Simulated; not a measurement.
Si20C21Cl4: single-point calculation (part 2 of 2)

Si20C21Cl4 (slab, 45 atoms in the cell); DFT PBE+D3(BJ), scalar-relativistic, plane waves, PAW, no spin polarisation; cutoff 420 eV, 3×2×1 k-mesh, Gaussian smearing of 0.05 eV. The structure derives from an entry of the Crystallography Open Database. It belongs to a series of runs on one base structure; here: the whole at its places in the relaxed adsorbed structure.

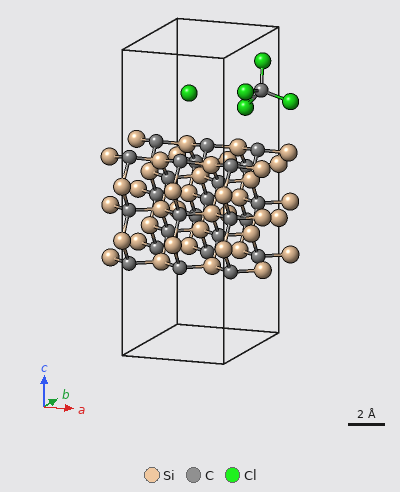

Fig. 1: The input geometry (ball-and-stick view of the cell of the calculation, with the vacuum cut short, seen slightly off an axis; bonded neighbours outside the cell are drawn too). An atom can appear more than once, as a periodic image.

### Output, continued
```
--- Forces (eV/Å), atoms counted from 1 ---
  atom   1  Si     0.00246545    -2.82385164     1.64277576
  atom   2  Si    -0.00542993    -2.90456478     1.65756591
  atom   3  Si    -0.00139901    -2.82541925     1.65406836
  atom   4  Si     0.00597002    -2.90961048     1.64250149
  atom   5  C      0.00183476     1.82782093    -0.56835920
  atom   6  C     -0.00330276     1.81818204    -0.55448631
  atom   7  C      0.00458113     1.84484149    -0.58559447
  atom   8  C     -0.00612254     1.82296423    -0.55094730
  atom   9  Si     0.01216492     0.34349370    -0.75765354
  atom  10  Si    -0.01363988     0.28047028    -0.83628047
  atom  11  Si     0.01897093     0.32297941    -0.77832275
  atom  12  Si    -0.01557602     0.29001749    -0.82298838
  atom  13  C      0.01806221     0.72843162    -0.27663529
  atom  14  C     -0.01115912     0.72686315    -0.33287061
  atom  15  C      0.00069447     0.73429747    -0.23045003
  atom  16  C     -0.00869207     0.72537217    -0.30268174
  atom  17  Si     0.00015498     0.00016234     0.00175485
  atom  18  Si    -0.00021251    -0.00205763    -0.00486403
  atom  19  Si     0.00064862    -0.00035685     0.00120692
  atom  20  Si     0.00014273     0.00176336     0.00160760
  atom  21  C     -0.00172688     0.00068099     0.00127382
  atom  22  C      0.00066174    -0.00148333    -0.00171967
  atom  23  C     -0.00095087    -0.00087904    -0.00042525
  atom  24  C      0.00152029    -0.00068301    -0.00202882
  atom  25  Si     0.00143396     0.00129941    -0.00013441
  atom  26  Si     0.00005293    -0.00239599    -0.00133966
  atom  27  Si    -0.00111638     0.00091405     0.00304207
  atom  28  Si     0.00162488    -0.00012937     0.00160178
  atom  29  C     -0.00200476    -0.00083810    -0.00293468
  atom  30  C     -0.00059136    -0.00049754    -0.00374363
  atom  31  C      0.00118427     0.00198539    -0.00212243
  atom  32  C     -0.00011271     0.00194352     0.00986938
  atom  33  Si     0.00081197     0.00303149     0.00258247
  atom  34  Si     0.00462605     0.00207125    -0.00048980
  atom  35  Si     0.00338234    -0.01222518    -0.01030873
  atom  36  Si    -0.00513511    -0.00467553     0.00418494
  atom  37  C     -0.00121936    -0.00084386     0.00297382
  atom  38  C      0.00127637     0.00139636    -0.00324495
  atom  39  C     -0.00487534    -0.00061908     0.00203600
  atom  40  C      0.00414697     0.00094449     0.00326979
  atom  41  Cl    -0.00953110    -0.00673855     0.00340830
  atom  42  C     -0.01524699    -0.00110725     0.00896197
  atom  43  Cl     0.00604978     0.00642670     0.00582150
  atom  44  Cl     0.01045920     0.01810506    -0.00596367
  atom  45  Cl     0.00511586    -0.00753536    -0.01407316
  max |Σ_I F_I| component: 1.56e-4 eV/Å
--- Band table (eV) ---
  k-point 0: bands = ["-19.8781", "-17.0010", "-16.9422", "-16.9129", "-15.4461", "-14.2180", "-13.9676", "-13.7905", "-12.9407", "-12.7333", "-12.5482", "-12.3282", "-12.3138", "-11.9917", "-11.8120", "-11.7317", "-11.5910", "-11.3478", "-11.1698", "-11.1216", "-10.8543", "-10.7292", "-10.4883", "-10.0782", "-9.8106", "-8.8950", "-8.4614", "-8.2042", "-8.0783", "-7.9824", "-7.8887", "-7.8618", "-7.8051", "-7.6319", "-7.5452", "-7.4470", "-7.0956", "-7.0063", "-6.8364", "-6.7886", "-6.2049", "-6.1887", "-5.7914", "-5.6054", "-5.3680", "-5.2267", "-4.9262", "-4.8586", "-4.7822", "-4.7253", "-4.6539", "-4.3900", "-4.2521", "-4.2365", "-4.2036", "-4.0914", "-4.0294", "-3.9768", "-3.8337", "-3.6839", "-3.5651", "-3.4629", "-3.3836", "-3.3091", "-3.2728", "-3.2491", "-3.1439", "-3.0226", "-2.8934", "-2.7397", "-2.6697", "-2.5665", "-2.5450", "-2.4431", "-2.4002", "-2.3486", "-2.1499", "-2.1268", "-2.0928", "-2.0190", "-1.8606", "-1.8229", "-1.7890", "-1.7034", "-1.4635", "-0.8381", "-0.7222", "-0.6231", "-0.4081", "-0.3441", "-0.2042", "-0.1432", "-0.0660", "-0.0250", "0.3009", "0.4331", "0.4766", "0.5999", "0.8623", "1.0799", "1.3983", "1.5482", "1.9183", "2.0391", "2.1208", "2.5980", "2.7330", "2.9909", "3.2542", "3.3774", "3.4569", "3.5443", "4.0573", "4.2057", "4.2725", "4.6185", "4.7131", "4.8268", "4.9107", "4.9649", "5.1504", "5.2597", "5.3290", "5.5576", "5.6039", "5.6831", "5.7388", "5.8170", "5.8463", "5.9043", "5.9544", "6.0052", "6.0650", "6.2750", "6.3915", "6.5013", "6.5699", "6.6071", "6.6290", "6.7188", "6.7804"]
  k-point 1: bands = ["-19.8781", "-17.0009", "-16.9422", "-16.9128", "-15.0857", "-15.0085", "-13.8878", "-13.8197", "-12.3517", "-12.2642", "-12.2141", "-12.1756", "-12.1455", "-12.0897", "-12.0589", "-12.0426", "-11.4300", "-11.3914", "-11.3312", "-11.3001", "-11.2892", "-11.0071", "-10.8767", "-9.9664", "-9.9543", "-8.1946", "-8.0677", "-8.0364", "-7.9011", "-7.8875", "-7.6128", "-7.5899", "-7.5582", "-7.5470", "-7.5349", "-7.4516", "-7.1643", "-7.1632", "-7.1269", "-7.1137", "-6.9799", "-6.9738", "-6.2957", "-6.2318", "-5.3377", "-4.8972", "-4.7589", "-4.5584", "-4.4196", "-4.2927", "-4.2843", "-4.2511", "-4.2437", "-4.1573", "-4.0074", "-3.9934", "-3.8497", "-3.7626", "-3.7274", "-3.6924", "-3.6671", "-3.5534", "-3.4077", "-3.3607", "-3.2408", "-3.1520", "-3.1231", "-3.1028", "-3.0531", "-3.0149", "-2.7984", "-2.7629", "-2.4930", "-2.4576", "-2.3752", "-2.3119", "-2.2877", "-2.2617", "-2.2091", "-2.1756", "-1.9377", "-1.8100", "-1.5446", "-1.4560", "-1.1495", "-1.1224", "-0.7805", "-0.6999", "-0.5667", "-0.5472", "-0.4530", "-0.2204", "0.0290", "0.0675", "0.3875", "0.4387", "0.6588", "0.7362", "1.1654", "1.3476", "1.4602", "1.4658", "1.6841", "2.3813", "2.4875", "2.6663", "2.8858", "3.0100", "3.2700", "3.4820", "3.5308", "3.5534", "3.6783", "3.8870", "3.9929", "4.0940", "4.3335", "4.3644", "4.5350", "4.5937", "4.8538", "4.9801", "5.1207", "5.1692", "5.4268", "5.4746", "5.6843", "5.7363", "5.8098", "5.8256", "5.9684", "6.0238", "6.0820", "6.1612", "6.2838", "6.3297", "6.4156", "6.4610", "6.5553", "6.5943", "6.9828"]
  k-point 2: bands = ["-19.8644", "-17.0463", "-16.9567", "-16.8979", "-15.0866", "-14.0379", "-13.8677", "-13.6343", "-13.4641", "-12.8594", "-12.7298", "-12.6314", "-12.5738", "-12.4058", "-11.9875", "-11.8113", "-11.5137", "-11.4127", "-11.2426", "-11.1080", "-10.8594", "-10.6842", "-10.5419", "-10.3253", "-10.1225", "-8.1901", "-7.9992", "-7.8507", "-7.6477", "-7.6076", "-7.5591", "-7.4273", "-7.2519", "-7.2223", "-7.1981", "-6.9997", "-6.9407", "-6.7945", "-6.5783", "-6.3815", "-5.7672", "-5.7085", "-5.5545", "-5.4145", "-5.2764", "-5.1029", "-5.0328", "-4.9592", "-4.9126", "-4.8683", "-4.7798", "-4.6448", "-4.6215", "-4.4994", "-4.2650", "-4.2391", "-4.2067", "-4.1243", "-4.0485", "-3.9414", "-3.9000", "-3.7353", "-3.6363", "-3.5386", "-3.3973", "-3.3707", "-3.3361", "-3.2796", "-3.2400", "-3.1645", "-3.0887", "-2.8577", "-2.8045", "-2.6814", "-2.6582", "-2.6333", "-2.5050", "-2.4806", "-2.3308", "-2.2124", "-2.1110", "-1.9626", "-1.8922", "-1.8368", "-1.7788", "-1.5893", "-1.5159", "-1.4693", "-0.8418", "-0.5124", "-0.3314", "-0.2414", "-0.2282", "-0.1580", "0.2446", "0.3577", "0.9987", "1.1285", "1.2973", "1.4738", "1.6343", "1.8200", "2.1853", "2.5410", "2.6859", "2.9850", "3.0494", "3.2168", "3.4546", "3.5209", "3.7801", "4.2440", "4.6003", "4.7380", "4.8797", "5.0883", "5.1382", "5.1914", "5.3034", "5.3406", "5.4605", "5.5210", "5.6222", "5.6675", "5.7127", "5.7354", "5.7641", "5.8469", "5.8900", "5.9578", "6.0513", "6.1404", "6.2119", "6.2956", "6.3856", "6.4541", "6.5697", "6.5822", "6.6387", "6.6774", "6.7326"]
  k-point 3: bands = ["-19.8644", "-17.0462", "-16.9568", "-16.8978", "-14.7318", "-14.6552", "-13.7100", "-13.6350", "-13.5437", "-13.4762", "-12.5644", "-12.4991", "-11.9119", "-11.8864", "-11.8277", "-11.7567", "-11.4292", "-11.3926", "-11.2259", "-11.0673", "-11.0291", "-11.0192", "-10.9619", "-10.3996", "-10.3824", "-8.1877", "-8.0206", "-7.9843", "-7.9190", "-7.8167", "-7.3406", "-7.3128", "-7.2657", "-7.2173", "-6.9848", "-6.9753", "-6.7077", "-6.6892", "-6.4233", "-6.3851", "-6.0184", "-5.9952", "-5.5680", "-5.5498", "-5.4140", "-5.1409", "-5.0841", "-4.8776", "-4.7482", "-4.7220", "-4.6854", "-4.5338", "-4.4109", "-4.3784", "-4.3260", "-4.2286", "-4.1858", "-4.0792", "-4.0627", "-4.0184", "-3.8651", "-3.5320", "-3.4978", "-3.4309", "-3.3260", "-3.2816", "-3.2330", "-3.1316", "-3.1000", "-3.0508", "-2.9489", "-2.8728", "-2.8461", "-2.8405", "-2.8127", "-2.7977", "-2.6539", "-2.6383", "-2.2933", "-2.2560", "-2.1885", "-2.1665", "-1.9821", "-1.9633", "-1.9307", "-1.8567", "-1.4094", "-1.3906", "-0.6805", "-0.3820", "-0.3676", "-0.3039", "0.0251", "0.0659", "0.0755", "0.0979", "1.0231", "1.0740", "1.3914", "1.4030", "1.5076", "1.8046", "2.0882", "2.5162", "2.6464", "3.0091", "3.2728", "3.4735", "3.6519", "3.6806", "3.9156", "3.9849", "4.1513", "4.3087", "4.6460", "4.8039", "4.9926", "5.0117", "5.0469", "5.0872", "5.1959", "5.2566", "5.3244", "5.4304", "5.7759", "5.8241", "5.8326", "5.8479", "5.9310", "5.9924", "6.1480", "6.1939", "6.2470", "6.2724", "6.5208", "6.5615", "6.6527", "6.6952", "6.7820", "6.8339", "6.8785"]
```

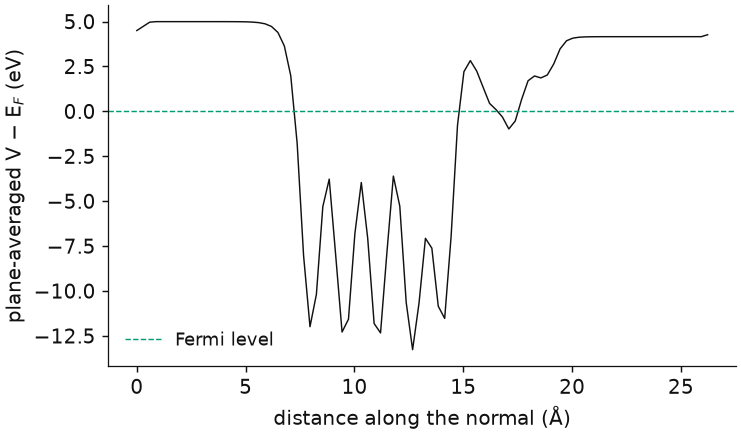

Fig. 2: Plane average of the electrostatic potential energy of an electron across the cell, from the Fermi level. The vacuum level lies 4.16 eV above the Fermi level on the upper side and 5.00 eV on the lower.

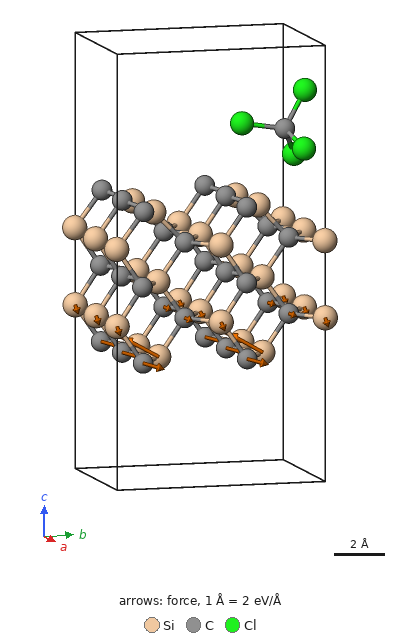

Fig. 3: Forces on the atoms as orange arrows (ball-and-stick view of the cell of the calculation, with the vacuum cut short, seen slightly off an axis); the smallest are left out. The largest act on Si2, Si4 (3.34 eV/Å); Si3 (3.27 eV/Å); Si1 (3.27 eV/Å); C7 (1.94 eV/Å), among others. Atoms are counted from 1 in the order of the input and aren't labelled in the picture. The geometry is not a stationary point of this energy.

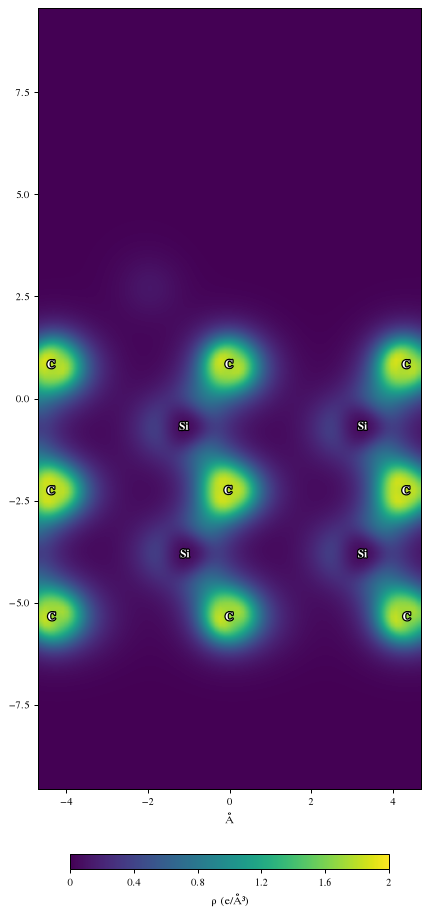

Fig. 4: Valence pseudo-density on the (100) plane of the calculation cell, a cut from vacuum to vacuum. The section cuts through C and Si sites. Si–C (1.85 Å): ρ at the midpoint is about 0.88 e/Å³. Si–C (1.88 Å): ρ at the midpoint is about 0.83 e/Å³. Si–C (1.91 Å): the density is about 0.86 e/Å³ at the midpoint. The density dies away to nearly zero in the vacuum. Core electrons are frozen (PAW), so the fields are smoothed inside the atomic spheres.

The PBE+D3(BJ) single point behind this (45 atoms in its input) took 29 s of wall time on 4 threads of Intel Xeon Platinum 8488C (Sapphire Rapids), with a peak memory of 3.2 GiB. Launch command: `dft run input.yaml --threads 4 --pin off --max-ram 10240MiB --backend cpu --events-out ev --progress --plain --runs-dir out`. The host was shared with other jobs. The program was a development build.
